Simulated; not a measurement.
Single-point calculation, with input and output: LaMnO3

- system: LaMnO3 (R-3c, 10 atoms in the cell)
- method: DFT PBE, scalar-relativistic, plane waves, PAW, spin-polarised

The structure derives from an entry of the Crystallography Open Database. Figures and captions count atoms from 1; the log counts them from 0 in places.

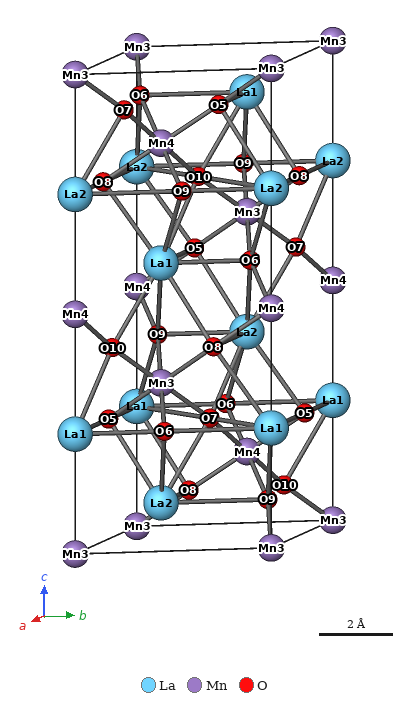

Fig. 1: The structure as given in the input (ball-and-stick view of the cell 3 times as large as that of the calculation, set on its symmetry axes, seen slightly off an axis; atoms are numbered from 1 in the order of the input). An atom can appear more than once, as a periodic image.

### Input
```yaml
crystal:
  lattice:
    - [2.7746864, 1.60196594, 4.46912861]
    - [-2.7746864, 1.60196594, 4.46912861]
    - [0.0, -3.20393188, 4.46912861]
  atoms:
    - { symbol: La, position: [0.25, 0.25, 0.25] }
    - { symbol: La, position: [0.75, 0.75, 0.75] }
    - { symbol: Mn, position: [0.0, 0.0, 0.0], spin: 4.0 }
    - { symbol: Mn, position: [0.5, 0.5, 0.5], spin: 4.0 }
    - { symbol: O, position: [0.7052, 0.7948, 0.25] }
    - { symbol: O, position: [0.25, 0.7052, 0.7948] }
    - { symbol: O, position: [0.7948, 0.25, 0.7052] }
    - { symbol: O, position: [0.2948, 0.2052, 0.75] }
    - { symbol: O, position: [0.75, 0.2948, 0.2052] }
    - { symbol: O, position: [0.2052, 0.75, 0.2948] }
basis:
  ecutwfc: 420
kpoints:
  mp_grid: { grid: [6, 6, 6] }
hamiltonian:
  xc: pbe
scf:
  occupations: { method: gaussian, width: 0.1 }
  lower_state_search: "off"
output:
  forces: true
  stress: true
  eigenvalues: true
  populations: true
magnetization:
  spin_polarized: true
```

Command:
```bash
dft run input.yaml --threads 8 --pin off --max-ram 14336MiB --backend cpu --events-out ev --progress --plain --runs-dir out
```

### Output
```
La: projections on atomic orbitals take those of the free atom [Kr 4d10] 4f0 5s2 5p6 5d1 6s2, of charge +0.00 (hamiltonian.pseudopotentials.projection_atoms); the dataset's partial waves leave at most 1.9e-5 of an orbital's norm unspanned inside its sphere
Engine: dft, aarch64-unknown-linux-gnu
Pseudopotentials: kind: paw
Pseudopotential: La, paw, valence charge 11, recommended cutoff 420 eV (normal), La.paw
Pseudopotential: Mn, paw, valence charge 15, recommended cutoff 420 eV (normal), Mn.paw
Pseudopotential: O, paw, valence charge 6, recommended cutoff 420 eV (normal), O.paw
Functional definition: PBE
  parameter kappa = 0.804
  parameter beta = 0.06672455060314922
  exchange = pbe_x(kappa = kappa, mu = beta*pi^2/3)
  correlation = pbe_c(beta = beta)
Crystal: 10 atoms, lattice volume = 119.190 Å³
Basis set: ecut = 420 eV, 2319 PW (Γ), exchange–correlation on 80×80×80 points (8 copies of the dense FFT grid, shifted against one another)
Bands: 58, of which v1, the nominal top of the filled ones, is band 44 counted from 1 (43 counted from 0)
Symmetry: 12 space group operations
Space group: R-3c (ITA 167), of the structure as read, at distance tolerance 4.9e-5 Å
Magnetic group: BNS 167.103 (UNI 1333), of the structure as read, at distance tolerance 4.9e-5 Å
k-points: 32 of 216
Non-local potential: La, projectors of the file, l = 0: 3, l = 1: 2, l = 2: 2, l = 3: 3
Non-local potential: Mn, projectors of the file, l = 0: 3, l = 1: 2, l = 2: 3, l = 3: 1
Non-local potential: O, projectors of the file, l = 0: 2, l = 1: 2, l = 2: 1
PAW form: soft (Blöchl's): semilocal exchange-correlation on the pseudo side does not see the compensation charge
PAW one-centre angular grid: La, 590 points (default); XC on 64 Gauss nodes
PAW one-centre angular grid: Mn, 590 points (default); XC on 64 Gauss nodes
PAW one-centre angular grid: O, 110 points (default); XC on 64 Gauss nodes
Initial density: superposition of atomic densities (chi_scale 0.1, normalization cell, long waves kept (reshape's long-wave potential 0.00 eV rms))
Starting moments: Σ|m| = 8 μB on 2 of 10 sites
Initial wavefunctions: pseudopotential atomic-orbital guess
Functional: x = pbe(κ = 0.804, μ = 0.2195149727645171), c = pbe(β = 0.06672455060314922)
SCF iter   1: F=—  HF=-23715.783457 eV  |F-HF|=—  |Δ(HF+E_count)|=         —  Δρ=8.16e-2 (↑5.92e-2 ↓8.16e-2)  dr2=1.97e1  dr2_m=4.69e-1  M=7.039 μB ∫|m|=7.278 μB  β_m=0.30  ethr=3.10e-3  ⟨swp⟩=4.0  Hψ=11776  notcnv=0
preconditioner: auto → Kerker (q_TF=auto, 2.594 Å⁻¹)  [metal: Δε(μ)=0.040 eV  Ē_g=9.872 eV  σ=0.100 eV  W_gap=0.22  n_scr=26 (ndim 8)  ℏωp=28.0 eV  f_vac=0.000  D(μ)=2.74/eV (n_scr^D=14)]
spin=Collinear: Kerker preconditioning applied to the charge; magnetization (m = ρ↑ − ρ↓) channel mixes plain (no charge-response kernel on spin).
SCF iter   2: F=—  HF=-23713.320436 eV  |F-HF|=—  |Δ(HF+E_count)|=    2.46e0  Δρ=1.92e-2 (↑1.92e-2 ↓1.52e-2)  dr2=6.92e-1  dr2_m=1.02e-1  M=7.687 μB ∫|m|=7.859 μB  β_m=0.30  ethr=3.10e-3  ⟨swp⟩=3.5  Hψ=8263  notcnv=0  defer=406
Mixer restart at iter 2: flushing history
spin-set hold released at iteration 2 (the charge has settled, or the pull on large starting moments outlasts its swing): the magnetisation degrees of freedom join the quasi-Newton model from the next iteration; the mixer history was flushed
SCF iter   3: F=—  HF=-23713.455774 eV  |F-HF|=—  |Δ(HF+E_count)|=   1.35e-1  Δρ=1.42e-2 (↑1.42e-2 ↓1.18e-2)  dr2=4.27e-1  dr2_m=5.46e-2  M=7.686 μB ∫|m|=7.854 μB  β_m=0.65  ethr=7.86e-4  ⟨swp⟩=2.5  Hψ=4566  notcnv=0  defer=375
SCF iter   4: F=—  HF=-23713.680517 eV  |F-HF|=—  |Δ(HF+E_count)|=   2.25e-1  Δρ=6.43e-3 (↑6.43e-3 ↓4.93e-3)  dr2=1.20e-1  dr2_m=1.29e-3  M=7.689 μB ∫|m|=7.841 μB  β_m=0.59  ethr=4.85e-4  ⟨swp⟩=3.3  Hψ=7133  notcnv=0  defer=375
SCF iter   5: F=—  HF=-23713.673659 eV  |F-HF|=—  |Δ(HF+E_count)|=   6.86e-3  Δρ=1.57e-3 (↑1.57e-3 ↓1.57e-3)  dr2=7.17e-3  dr2_m=2.94e-4  M=7.684 μB ∫|m|=7.836 μB  β_m=0.80  ethr=1.37e-4  ⟨swp⟩=3.1  Hψ=6527  notcnv=0  defer=388
SCF iter   6: F=—  HF=-23713.679122 eV  |F-HF|=—  |Δ(HF+E_count)|=   5.46e-3  Δρ=8.15e-4 (↑8.15e-4 ↓5.46e-4)  dr2=1.82e-3  dr2_m=3.60e-5  M=7.688 μB ∫|m|=7.836 μB  β_m=0.79  ethr=8.15e-6  ⟨swp⟩=2.6  Hψ=6220  notcnv=0  defer=391
SCF iter   7: F=—  HF=-23713.679253 eV  |F-HF|=—  |Δ(HF+E_count)|=   1.31e-4  Δρ=3.75e-4 (↑3.09e-4 ↓3.75e-4)  dr2=5.27e-4  dr2_m=5.55e-6  M=7.684 μB ∫|m|=7.832 μB  β_m=0.89  ethr=2.07e-6  ⟨swp⟩=2.1  Hψ=4849  notcnv=0  defer=387
SCF iter   8: F=—  HF=-23713.679345 eV  |F-HF|=—  |Δ(HF+E_count)|=   9.17e-5  Δρ=6.39e-5 (↑6.18e-5 ↓6.39e-5)  dr2=2.96e-5  dr2_m=1.14e-7  M=7.683 μB ∫|m|=7.831 μB  β_m=0.95  ethr=5.99e-7  ⟨swp⟩=2.0  Hψ=5251  notcnv=0  defer=387
SCF iter   9: F=—  HF=-23713.679357 eV  |F-HF|=—  |Δ(HF+E_count)|=   1.23e-5  Δρ=3.88e-5 (↑3.88e-5 ↓3.42e-5)  dr2=4.61e-6  dr2_m=1.02e-7  M=7.683 μB ∫|m|=7.831 μB  β_m=0.97  ethr=3.36e-8  ⟨swp⟩=2.1  Hψ=6326  notcnv=0  defer=396
SCF iter  10: F=—  HF=-23713.679358 eV  |F-HF|=—  |Δ(HF+E_count)|=   3.22e-7  Δρ=9.13e-6 (↑9.13e-6 ↓6.28e-6)  dr2=3.53e-7  dr2_m=7.47e-9  M=7.683 μB ∫|m|=7.831 μB  β_m=0.99  ethr=5.24e-9  ⟨swp⟩=2.0  Hψ=6026  notcnv=0  defer=396
SCF iter  11: F=-23713.679358 eV  HF=-23713.679358 eV  |F-HF|=1.19e-8  |Δ(HF+E_count)|=   6.94e-9  Δρ=2.46e-6 (↑2.46e-6 ↓1.26e-6)  dr2=1.85e-8  dr2_m=8.08e-10  M=7.683 μB ∫|m|=7.831 μB  ethr=1.14e-10  ⟨swp⟩=12.2  Hψ=19001  notcnv=0
SCF 1 converged in 11 iterations: F = -23713.679358 eV  dr2 = 1.85e-8
  greatest PAW one-centre occupation: 1.001 electrons in one spin orbital (limit 2), on the Mn atom at site 3 (counted from 0), in its partial waves of l = 1
```

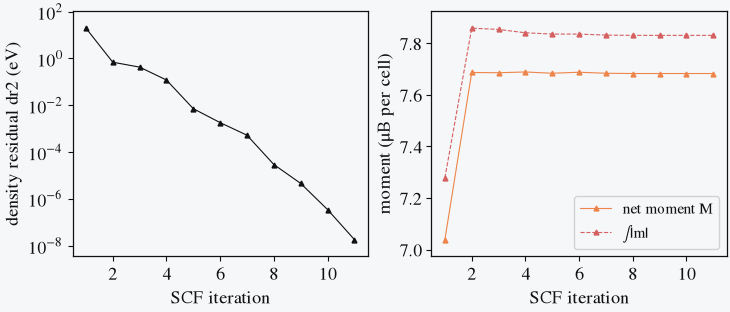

Fig. 2: Convergence of the self-consistent field: density residual dr2 and magnetic moment against the SCF iteration. The residual falls at every step. The net moment goes from 7.0 to 7.7 μB per cell.

```
SCF converged after 11 iterations
Magnetization: 7.6830 μB (47.8415 up, 40.1585 down)
Absolute magnetization: 7.8464 μB (∫|ρ↑−ρ↓|, with the PAW one-centre terms)
Spin contamination: 0.0763 ħ² per cell (⟨S²⟩ above its minimum at these occupations)
Per-site moments (μB) at R_I (Å): [(0.016996749486557015, 1.0420057306700519), (0.01699674948655692, 1.0420057306700519), (3.121825272906732, 0.8121560551635228), (3.121825272906732, 0.812156055163523), (0.062387765627465515, 0.8121560551635231), (0.062387765627465175, 0.812156055163523), (0.06238776562746499, 0.8121560551635228), (0.0623877656274655, 0.8121560551635231), (0.062387765627465286, 0.812156055163523), (0.062387765627465216, 0.812156055163523)]
Free energy (F): -23713.679358 eV
Harris-Foulkes:  -23713.679358 eV  (|F-HF|=1.19e-8)
Internal energy: -23713.668154 eV  (E = F + TS)
E sigma→0 (E₀):  -23713.673756 eV
Entropy (-TS):   -0.011203 eV (-1.120 meV/atom)
Fermi energy:    14.452100 eV
--- Per-component energies (eV) ---
  E_band       = -405.809754
  E_kinetic    = 2036.058435
  E_local      = -6939.676930  (includes V_loc(G=0)·N_el)
  E_nonlocal   = 970.709985
  E_hartree    = 2809.071469
  E_xc         = -950.163423
  E_vxc        = -1153.112441  (∫ρ·V_xc dr)
  E_paw        = -14382.663470  (= ΣΔE_a)
  E_vpaw       = -937.936342  (= ΣTr[D̂ρ^β])
  E_aug_tail   = 0.014445  (compensation charges beyond the density's cutoff)
  E_ewald      = -7257.018666
  E_smearing   = -0.011203  (= −TS)
  E_closure    = 0.000000  (closes the sum)
  Σ components = -23713.679358   (vs F -23713.679358, Δ=0.00e0)
--- Forces (eV/Å), atoms counted from 1 ---
  atom   1  La     0.00000000    -0.00000000    -0.00000000
  atom   2  La    -0.00000000     0.00000000     0.00000000
  atom   3  Mn     0.00000000     0.00000000     0.00000000
  atom   4  Mn    -0.00000000     0.00000000     0.00000000
  atom   5  O     -0.26893200     0.00000000    -0.00000000
  atom   6  O      0.13446600    -0.23290194    -0.00000000
  atom   7  O      0.13446600     0.23290194     0.00000000
  atom   8  O      0.26893200     0.00000000     0.00000000
  atom   9  O     -0.13446600     0.23290194     0.00000000
  atom  10  O     -0.13446600    -0.23290194    -0.00000000
  max |Σ_I F_I| component: 1.39e-16 eV/Å
--- Stress (GPa, compression-positive) ---
        1.187442       0.000000      -0.000000
        0.000000       1.187442      -0.000000
       -0.000000      -0.000000       1.830421
  P = ⅓ Tr σ = 1.4018 GPa (14.018 kbar)
--- Band table (eV; the first three rows and the last of 64) ---
  k-point 0 ↑: bands = ["-67.8200", "-67.8198", "-36.5613", "-36.5613", "-36.5577", "-36.5577", "-36.5576", "-36.5541", "-18.7473", "-18.5827", "-5.7154", "-4.8143", "-4.8143", "-4.8028", "-4.8028", "-4.6228", "-2.7855", "-2.4905", "-2.4905", "-2.2981", "-2.1689", "-2.1689", "6.2307", "7.4651", "7.4651", "8.2540", "8.2540", "8.3008", "8.4856", "8.4856", "8.5958", "10.1549", "10.3324", "10.3324", "10.6506", "10.7959", "10.7959", "11.1627", "11.1627", "11.3815", "11.3845", "11.3845", "11.5319", "12.5191", "12.5191", "12.9284", "13.1427", "13.1427", "15.6171", "15.6171", "16.0553", "16.0553", "16.0877", "16.1628", "16.2975", "16.3447", "16.3447", "16.3715"]
  k-point 1 ↑: bands = ["-67.8200", "-67.8199", "-36.5611", "-36.5611", "-36.5579", "-36.5579", "-36.5574", "-36.5544", "-18.7348", "-18.5925", "-5.7789", "-5.0756", "-4.8903", "-4.8139", "-4.7282", "-4.6268", "-2.6857", "-2.4954", "-2.2712", "-2.1906", "-2.1168", "-2.0352", "6.4115", "7.5365", "7.5375", "8.0586", "8.1656", "8.2750", "8.3007", "8.4373", "8.5199", "9.6298", "9.7118", "10.3701", "10.4626", "10.8363", "10.8535", "11.0612", "11.1592", "11.2493", "11.4287", "11.4553", "11.5385", "12.6950", "12.7269", "12.8266", "13.2576", "13.2922", "15.7326", "15.7587", "16.0392", "16.0475", "16.0795", "16.1073", "16.1953", "16.2353", "16.2629", "16.3401"]
  k-point 2 ↑: bands = ["-67.8199", "-67.8199", "-36.5604", "-36.5604", "-36.5586", "-36.5586", "-36.5568", "-36.5550", "-18.7020", "-18.6201", "-5.8440", "-5.4686", "-4.9503", "-4.9052", "-4.6944", "-4.6589", "-2.4994", "-2.4229", "-2.0574", "-2.0367", "-1.8533", "-1.7639", "6.7887", "7.5420", "7.7334", "7.7360", "7.8985", "8.2450", "8.2512", "8.3674", "8.3821", "8.9919", "9.0045", "9.5244", "10.4239", "10.5720", "10.5847", "10.8736", "11.0830", "11.1071", "11.7332", "11.8020", "11.8429", "12.5362", "12.5789", "12.6013", "13.9232", "13.9878", "15.5602", "15.5686", "15.9390", "15.9935", "16.0449", "16.0457", "16.0915", "16.1994", "16.2204", "16.2246"]
  k-point 31 ↓: bands = ["-63.8746", "-63.8746", "-32.7113", "-32.7113", "-32.7113", "-32.7113", "-32.7073", "-32.7073", "-18.6447", "-18.6447", "-5.5153", "-5.5153", "-4.8078", "-4.8078", "-4.8078", "-4.8078", "-2.0404", "-2.0404", "-2.0404", "-2.0404", "-1.7107", "-1.7107", "7.4798", "7.4798", "8.6118", "8.6118", "8.6118", "8.6118", "9.0355", "9.0355", "9.2282", "9.2282", "9.2282", "9.2282", "10.8120", "10.8120", "10.8120", "10.8120", "10.8383", "10.8383", "15.2991", "15.2991", "15.2991", "15.2991", "15.3067", "15.3067", "16.1193", "16.1193", "16.1193", "16.1193", "16.1836", "16.1836", "16.2924", "16.2924", "16.2924", "16.2924", "16.3280", "16.3280"]
--- Löwdin populations: 10 sites ---
  site symbol       q [e]    m [muB]
     0     La     10.0775     0.0530
     1     La     10.0775     0.0530
     2     Mn     13.6791     3.5026
     3     Mn     13.6791     3.5026
     4      O      6.6995     0.0890
     5      O      6.6995     0.0890
     6      O      6.6995     0.0890
     7      O      6.6995     0.0890
     8      O      6.6995     0.0890
     9      O      6.6995     0.0890
  spilling = 0.003295 (of n_electrons = 88.000000)
```

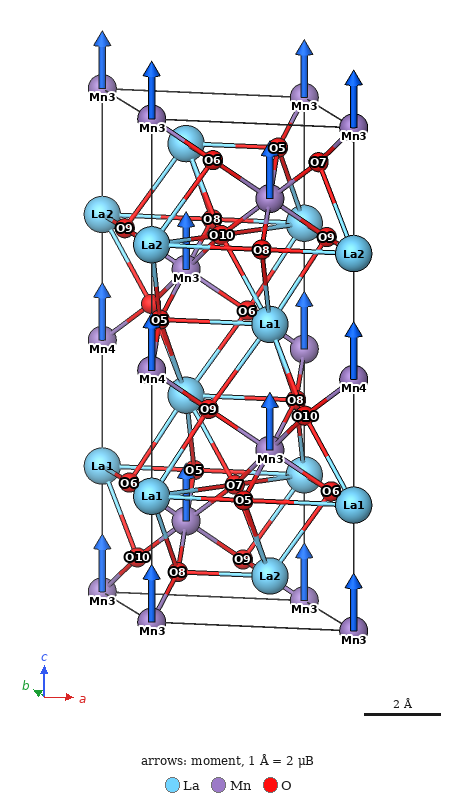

Fig. 3: Magnetic moments of the sites as blue arrows (ball-and-stick view of the cell 3 times as large as that of the calculation, set on its symmetry axes, seen slightly off an axis; atoms are numbered from 1 in the order of the input); small moments hardly show. The run is collinear, so the axis drawn is arbitrary. Site moments: Mn3, Mn4 (3.12 μB); all 6 O atoms (0.06 μB). They are counted near the atoms and needn't add up to the moment of the cell.

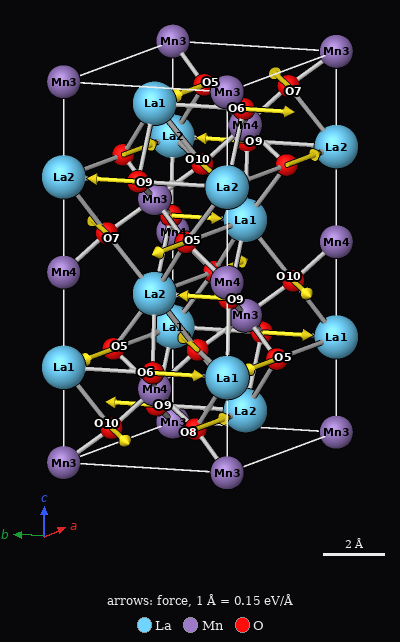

Fig. 4: Forces on the atoms as yellow arrows (ball-and-stick view of the cell 3 times as large as that of the calculation, set on its symmetry axes, seen at an oblique angle; atoms are numbered from 1 in the order of the input). The largest act on all 6 O atoms (0.27 eV/Å). The geometry is not a stationary point of this energy.

### Key numbers

| quantity | value |
| --- | --- |
| outcome | converged |
| space group (tolerance 0.01 Å) | R-3c (167) |
| electrons treated | 88 |
| free energy | −23713.6794 eV |
| Fermi energy | 14.452 eV |
| gap on the k-point mesh | none (metallic) |
| net moment of the cell | 7.68 μB |
| integrated absolute moment | 7.85 μB |
| pressure | 1.40 GPa |
| largest force (length of the vector) | 0.269 eV/Å |
| hardware | 8 threads of Arm Neoverse V2, 24 GiB of memory available, shared host |
| wall time | 7 s (CPU time 48 s) |
| peak memory | 0.92 GiB |

### Notes

The electronic state found may not be the lowest one.
